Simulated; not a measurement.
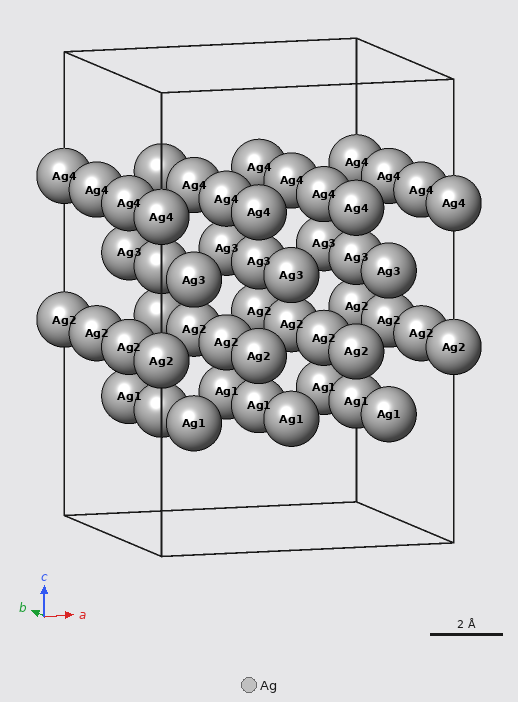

Figure 1. The input geometry (spheres-only view of the 3 × 3 repeat of the cell, with the vacuum cut short, seen slightly off an axis; atoms are numbered from 1 in the order of the input). An atom can appear more than once, as a periodic image.

# Geometry relaxation, with input and output: Ag (part 1 of 2)

- system: Ag (slab, 4 atoms in the cell)
- method: DFT PBEsol, scalar-relativistic, plane waves, PAW, no spin polarisation

The structure derives from an entry of the Crystallography Open Database. The input holds or restrains some coordinates. It belongs to a series of runs on one base structure; here: clean slab, lower half held. Figures and captions count atoms from 1; the log counts them from 0 in places.

The input
```yaml
crystal:
  lattice:
    - [2.866903682, 0.0, 0.0]
    - [0.0, 2.866903682, 0.0]
    - [0.0, 0.0, 23.0816211037]
  atoms:
    - { symbol: Ag, position: [0.5, 0.5, 0.3682583629] }
    - { symbol: Ag, position: [0.0, 0.0, 0.456086121] }
    - { symbol: Ag, position: [0.5, 0.5, 0.543913879] }
    - { symbol: Ag, position: [0.0, 0.0, 0.6317416371] }
basis:
  ecutwfc: 420
kpoints:
  mp_grid: { grid: [10, 10, 1] }
hamiltonian:
  xc: pbesol
scf:
  occupations: { method: gaussian, width: 0.1 }
output:
  forces: true
  eigenvalues: true
  write_density: true
  write_potential: true
  elf: true
  volumetric_format: npy
relax:
  adjacent_minimum: "off"
  f_tol: 0.03
  max_steps: 70
  constraints: [{ sites: [0, 1] }]
efield:
  axis: 3
  dipole_correction: true
  ramp_width: 0.04
```

Machine: 2 threads of Arm Neoverse V1, 24 GiB of memory available, shared host.

Launched with:
```bash
dft run input.yaml --threads 2 --pin off --max-ram 5120MiB --backend cpu --events-out ev --progress --plain --runs-dir out
```

The program's output
```
Engine: dft, aarch64-unknown-linux-gnu
Pseudopotentials: kind: paw
Pseudopotential: Ag, paw, valence charge 19, recommended cutoff 420 eV (normal), Ag.paw
Functional definition: PBEsol
  exchange = pbesol_x
  correlation = pbesol_c
Crystal: 4 atoms, lattice volume = 189.711 Å³
Basis set: ecut = 420 eV, 3705 PW (Γ), exchange–correlation on 40×40×320 points (8 copies of the dense FFT grid, shifted against one another)
Bands: 46, of which v1, the nominal top of the filled ones, is band 38 counted from 1 (37 counted from 0)
Symmetry: 8 space group operations
k-points: 21 of 100
Non-local potential: Ag, projectors of the file, l = 0: 3, l = 1: 2, l = 2: 2, l = 3: 1
PAW form: soft (Blöchl's): semilocal exchange-correlation on the pseudo side does not see the compensation charge
PAW frozen core: Ag, regenerated for the run's functional, and the local potential with it (the file was generated under x = pbe(κ = 0.804, μ = 0.2195149727645171), c = pbe(β = 0.06672455060314922))
PAW one-centre angular grid: Ag, 590 points (default); XC on 64 Gauss nodes
Initial density: superposition of atomic densities (neutral atoms: chi_scale 0, normalization atom), corrected by the library's trained network
Initial wavefunctions: pseudopotential atomic-orbital guess
Functional: x = pbesol(κ = 0.804, μ = 0.12345679012345678), c = pbesol(β = 0.046)
SCF iter   1: F=—  HF=-30087.847109 eV  |F-HF|=—  |Δ(HF+E_count)|=         —  Δρ=5.21e-3  dr2=4.73e-2  ethr=1.77e-3  p=-0.000 e·Å  D=-1.18e-14 V/Å  ΔV_dip=0.00 eV  dr2_dipole=3.35e-7  V_vac-E_F(+/−)=4.29/4.29 eV  ⟨swp⟩=7.9  Hψ=4165  notcnv=0  defer=9
efield: sawtooth ramp at fractional position 0.9800 (placed from the atoms, in the widest stretch of the axis that holds none; the zero of the levels goes with the place), width 0.0400; the density the first Hamiltonian is built on has a dipole p = -0.000 e·Å; the dipole correction subtracts the counter field D = -1.18e-14 V/Å, which shifts the + side's vacuum level by +0.00 eV against the − side's; the planar-averaged density in the ramp window peaks in size at 4.3e-6 e/Å³
preconditioner: auto → LDOS  [metal: Δε(μ)=0.022 eV  Ē_g=9.108 eV  σ=0.100 eV  W_gap=0.12  n_scr=44 (ndim 8)  ℏωp=17.9 eV  f_vac=0.596  D(μ)=0.93/eV (n_scr^D=6)  β→1.0]
SCF iter   2: F=—  HF=-30087.873552 eV  |F-HF|=—  |Δ(HF+E_count)|=   2.64e-2  Δρ=8.70e-3  dr2=1.18e-1  ethr=6.23e-5  p=0.000 e·Å  D=2.00e-6 V/Å  ΔV_dip=-0.00 eV  dr2_dipole=5.97e-7  V_vac-E_F(+/−)=4.32/4.32 eV  ⟨swp⟩=2.7  Hψ=2076  notcnv=0  defer=61
SCF iter   3: F=—  HF=-30087.837621 eV  |F-HF|=—  |Δ(HF+E_count)|=   3.59e-2  Δρ=6.83e-4  dr2=1.32e-3  ethr=6.23e-5  p=0.000 e·Å  D=1.87e-6 V/Å  ΔV_dip=-0.00 eV  dr2_dipole=1.51e-7  V_vac-E_F(+/−)=4.30/4.30 eV  ⟨swp⟩=2.0  Hψ=1810  notcnv=0  defer=61
SCF iter   4: F=—  HF=-30087.837336 eV  |F-HF|=—  |Δ(HF+E_count)|=   2.85e-4  Δρ=2.78e-4  dr2=3.73e-4  ethr=1.74e-6  p=-0.000 e·Å  D=-4.24e-7 V/Å  ΔV_dip=0.00 eV  dr2_dipole=5.68e-12  V_vac-E_F(+/−)=4.30/4.30 eV  ⟨swp⟩=3.2  Hψ=1915  notcnv=0  defer=61
iter 5 did not close the SCF: its close was put off for the readings that it lacked (scf_convergence_deferred on its scf_iter line)
SCF iter   5: F=-30087.837264 eV  HF=-30087.837267 eV  |F-HF|=2.44e-6  |Δ(HF+E_count)|=   6.94e-5  Δρ=3.38e-5  dr2=4.40e-6  ethr=4.91e-7  p=-0.000 e·Å  D=-1.02e-6 V/Å  ΔV_dip=0.00 eV  dr2_dipole=8.17e-10  V_vac-E_F(+/−)=4.30/4.30 eV  ⟨swp⟩=2.1  Hψ=1347  notcnv=0  defer=61
SCF iter   6: F=-30087.837266 eV  HF=-30087.837267 eV  |F-HF|=6.26e-7  |Δ(HF+E_count)|=   1.41e-7  Δρ=1.67e-5  dr2=8.89e-7  ethr=5.78e-9  p=-0.000 e·Å  D=-9.03e-7 V/Å  ΔV_dip=0.00 eV  dr2_dipole=1.75e-10  V_vac-E_F(+/−)=4.30/4.30 eV  ⟨swp⟩=16.8  Hψ=8514  notcnv=0
SCF 1 converged in 6 iterations: F = -30087.837266 eV  dr2 = 8.89e-7
  greatest PAW one-centre occupation: 1.001 electrons in one spin orbital (limit 2), on the Ag atom at site 2 (counted from 0), in its partial waves of l = 0
relax step   1: F+E_penalty+E_count = -30087.83726634 eV  Δ(F+E_penalty+E_count) = +0.000e0 eV  max|allowed force component| = 1.561e-1 eV/Å  Δτ_max = 0.0000 Å  (6 SCF iters, dr2 threshold 2.25e-5 eV, accepted)
Initial density: handed on by an earlier stage of this run
Initial wavefunctions: those handed on with the density
iter 1 solved again at ethr=3.77e-6 eV; its pass at ethr=3.10e-3 eV (dr2=2.86e-3 eV) is discarded
SCF iter   1: F=—  HF=-30087.840042 eV  |F-HF|=—  |Δ(HF+E_count)|=         —  Δρ=1.16e-3  dr2=2.34e-3  ethr=3.77e-6  p=-0.000 e·Å  D=-1.20e-6 V/Å  ΔV_dip=0.00 eV  dr2_dipole=8.63e-5  V_vac-E_F(+/−)=4.28/4.28 eV  ⟨swp⟩=2.5  Hψ=3195  notcnv=0  defer=61
efield: sawtooth ramp at fractional position 0.9800 (handed on by an earlier solve), width 0.0400; the density the first Hamiltonian is built on has a dipole p = -0.000 e·Å; the dipole correction subtracts the counter field D = -1.20e-6 V/Å, which shifts the + side's vacuum level by +0.00 eV against the − side's; the planar-averaged density in the ramp window peaks in size at 9.7e-7 e/Å³
preconditioner: auto → LDOS  [metal: Δε(μ)=0.027 eV  Ē_g=9.192 eV  σ=0.100 eV  W_gap=0.15  n_scr=44 (ndim 8)  ℏωp=17.9 eV  f_vac=0.598  D(μ)=0.91/eV (n_scr^D=6)  β→1.0]
SCF iter   2: F=—  HF=-30087.840603 eV  |F-HF|=—  |Δ(HF+E_count)|=   5.61e-4  Δρ=1.42e-3  dr2=5.12e-3  ethr=3.08e-6  p=-0.000 e·Å  D=-3.12e-4 V/Å  ΔV_dip=0.01 eV  dr2_dipole=4.91e-5  V_vac-E_F(+/−)=4.29/4.28 eV  ⟨swp⟩=2.1  Hψ=1680  notcnv=0  defer=61
SCF iter   3: F=—  HF=-30087.839422 eV  |F-HF|=—  |Δ(HF+E_count)|=   1.18e-3  Δρ=1.94e-4  dr2=1.68e-4  ethr=3.08e-6  p=0.000 e·Å  D=1.19e-4 V/Å  ΔV_dip=-0.00 eV  dr2_dipole=3.48e-5  V_vac-E_F(+/−)=4.28/4.28 eV  ⟨swp⟩=2.0  Hψ=1694  notcnv=0  defer=61
SCF iter   4: F=—  HF=-30087.839411 eV  |F-HF|=—  |Δ(HF+E_count)|=   1.14e-5  Δρ=9.34e-5  dr2=2.51e-5  ethr=2.21e-7  p=0.000 e·Å  D=3.82e-4 V/Å  ΔV_dip=-0.01 eV  dr2_dipole=2.11e-6  V_vac-E_F(+/−)=4.27/4.28 eV  ⟨swp⟩=2.0  Hψ=1302  notcnv=0  defer=61
SCF iter   5: F=—  HF=-30087.839409 eV  |F-HF|=—  |Δ(HF+E_count)|=   1.75e-6  Δρ=4.27e-5  dr2=7.91e-6  ethr=3.30e-8  p=0.001 e·Å  D=4.93e-4 V/Å  ΔV_dip=-0.01 eV  dr2_dipole=1.06e-6  V_vac-E_F(+/−)=4.26/4.28 eV  ⟨swp⟩=2.0  Hψ=1489  notcnv=0  defer=61
SCF iter   6: F=-30087.839407 eV  HF=-30087.839409 eV  |F-HF|=1.39e-6  |Δ(HF+E_count)|=   3.98e-7  Δρ=1.69e-5  dr2=1.36e-6  ethr=2.00e-9  p=0.001 e·Å  D=5.55e-4 V/Å  ΔV_dip=-0.01 eV  dr2_dipole=4.86e-7  V_vac-E_F(+/−)=4.26/4.28 eV  ⟨swp⟩=17.5  Hψ=8528  notcnv=0
SCF 2 converged in 6 iterations: F = -30087.839407 eV  dr2 = 1.36e-6
relax step   2: F+E_penalty+E_count = -30087.83940726 eV  Δ(F+E_penalty+E_count) = -2.141e-3 eV  max|allowed force component| = 9.305e-2 eV/Å  Δτ_max = 0.0552 Å  (6 SCF iters, dr2 threshold 1.52e-6 eV, accepted)
SCF iter   1: F=—  HF=-30087.840422 eV  |F-HF|=—  |Δ(HF+E_count)|=         —  Δρ=3.97e-4  dr2=2.49e-4  ethr=3.66e-6  p=0.001 e·Å  D=5.55e-4 V/Å  ΔV_dip=-0.01 eV  dr2_dipole=1.75e-6  V_vac-E_F(+/−)=4.27/4.28 eV  ⟨swp⟩=3.1  Hψ=2435  notcnv=0  defer=61
efield: sawtooth ramp at fractional position 0.9800 (handed on by an earlier solve), width 0.0400; the density the first Hamiltonian is built on has a dipole p = 0.001 e·Å; the dipole correction subtracts the counter field D = 5.55e-4 V/Å, which shifts the + side's vacuum level by -0.01 eV against the − side's; the planar-averaged density in the ramp window peaks in size at 7.4e-7 e/Å³
preconditioner: auto → LDOS  [metal: Δε(μ)=0.015 eV  Ē_g=9.177 eV  σ=0.100 eV  W_gap=0.08  n_scr=44 (ndim 8)  ℏωp=17.9 eV  f_vac=0.598  D(μ)=0.93/eV (n_scr^D=6)  β→1.0]
SCF iter   2: F=—  HF=-30087.840472 eV  |F-HF|=—  |Δ(HF+E_count)|=   5.03e-5  Δρ=4.55e-4  dr2=5.10e-4  ethr=3.27e-7  p=0.001 e·Å  D=7.66e-4 V/Å  ΔV_dip=-0.02 eV  dr2_dipole=9.81e-8  V_vac-E_F(+/−)=4.26/4.28 eV  ⟨swp⟩=2.3  Hψ=1887  notcnv=0  defer=61
SCF iter   3: F=—  HF=-30087.840361 eV  |F-HF|=—  |Δ(HF+E_count)|=   1.11e-4  Δρ=1.45e-4  dr2=6.74e-5  ethr=3.27e-7  p=0.001 e·Å  D=5.62e-4 V/Å  ΔV_dip=-0.01 eV  dr2_dipole=1.38e-5  V_vac-E_F(+/−)=4.27/4.28 eV  ⟨swp⟩=2.0  Hψ=1657  notcnv=0  defer=61
SCF iter   4: F=—  HF=-30087.840390 eV  |F-HF|=—  |Δ(HF+E_count)|=   2.96e-5  Δρ=3.36e-5  dr2=4.06e-6  ethr=8.87e-8  p=0.001 e·Å  D=5.24e-4 V/Å  ΔV_dip=-0.01 eV  dr2_dipole=2.30e-7  V_vac-E_F(+/−)=4.27/4.28 eV  ⟨swp⟩=2.0  Hψ=1477  notcnv=0  defer=61
SCF iter   5: F=—  HF=-30087.840390 eV  |F-HF|=—  |Δ(HF+E_count)|=   1.04e-7  Δρ=1.97e-5  dr2=1.33e-6  ethr=5.34e-9  p=0.001 e·Å  D=4.99e-4 V/Å  ΔV_dip=-0.01 eV  dr2_dipole=7.99e-8  V_vac-E_F(+/−)=4.27/4.28 eV  ⟨swp⟩=2.5  Hψ=1486  notcnv=0  defer=61
SCF iter   6: F=—  HF=-30087.840390 eV  |F-HF|=—  |Δ(HF+E_count)|=   1.21e-7  Δρ=8.89e-6  dr2=2.70e-7  ethr=1.75e-9  p=0.001 e·Å  D=4.85e-4 V/Å  ΔV_dip=-0.01 eV  dr2_dipole=5.95e-8  V_vac-E_F(+/−)=4.27/4.28 eV  ⟨swp⟩=2.0  Hψ=1314  notcnv=0  defer=61
SCF iter   7: F=-30087.840390 eV  HF=-30087.840390 eV  |F-HF|=2.88e-8  |Δ(HF+E_count)|=   2.36e-8  Δρ=2.55e-6  dr2=3.38e-8  ethr=1.32e-10  p=0.000 e·Å  D=4.73e-4 V/Å  ΔV_dip=-0.01 eV  dr2_dipole=9.78e-9  V_vac-E_F(+/−)=4.27/4.28 eV  ⟨swp⟩=16.5  Hψ=7125  notcnv=0
SCF 3 converged in 7 iterations: F = -30087.840390 eV  dr2 = 3.38e-8
relax step   3: F+E_penalty+E_count = -30087.84039019 eV  Δ(F+E_penalty+E_count) = -9.829e-4 eV  max|allowed force component| = 1.021e-3 eV/Å  Δτ_max = 0.0190 Å  (7 SCF iters, accepted)
```

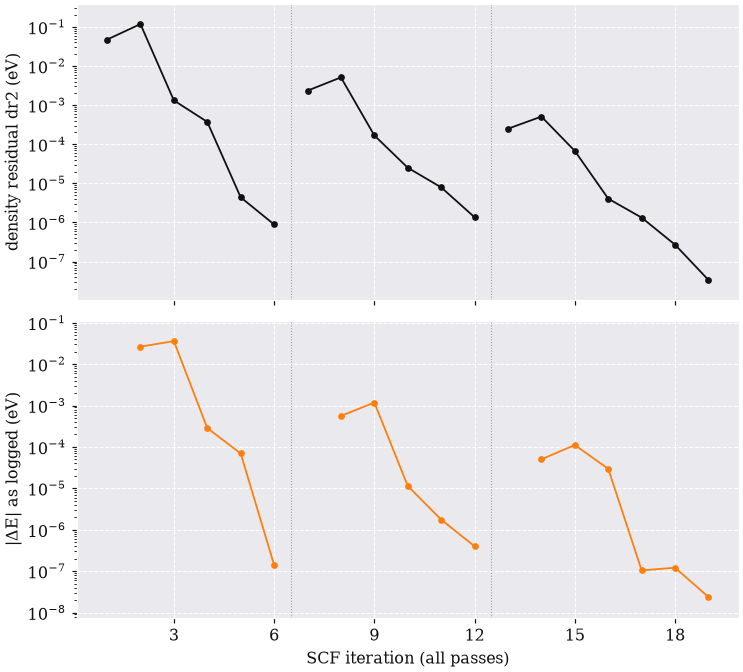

Figure 2. Convergence of the self-consistent field: density residual dr2 and size of the energy change against the SCF iteration. The dotted lines part the SCF passes of the relaxation: geometry steps, rejected trials and re-solves on a re-selected basis. The passes take 6, 6 and 7 iterations.

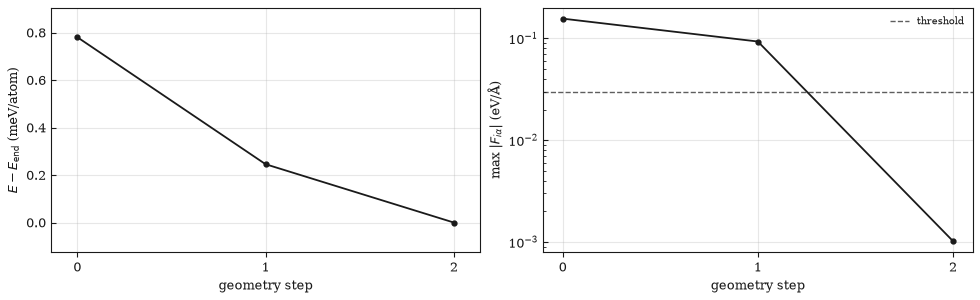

Figure 3. Progress of the restrained relaxation, step by step (the first geometry is step 0 here and step 1 in the log).

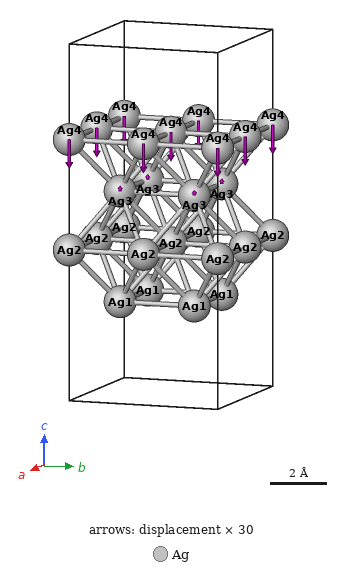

Figure 4. The starting structure with the displacements as pink arrows, magnified 30 times (ball-and-stick view of the 2 × 2 repeat of the cell, with the vacuum cut short, seen slightly off an axis). The atom that moves furthest is Ag4 (0.036 Å). The cell stays as it was. Distances before and after: Ag3–Ag4 2.867 → 2.837 Å. The energy falls by 0.8 meV per atom in 2 geometry steps. Largest force component left free by the constraints: 0.16 eV/Å at the start, 0.001 eV/Å at the end. (Atoms are counted from 1 in the order of the input.)
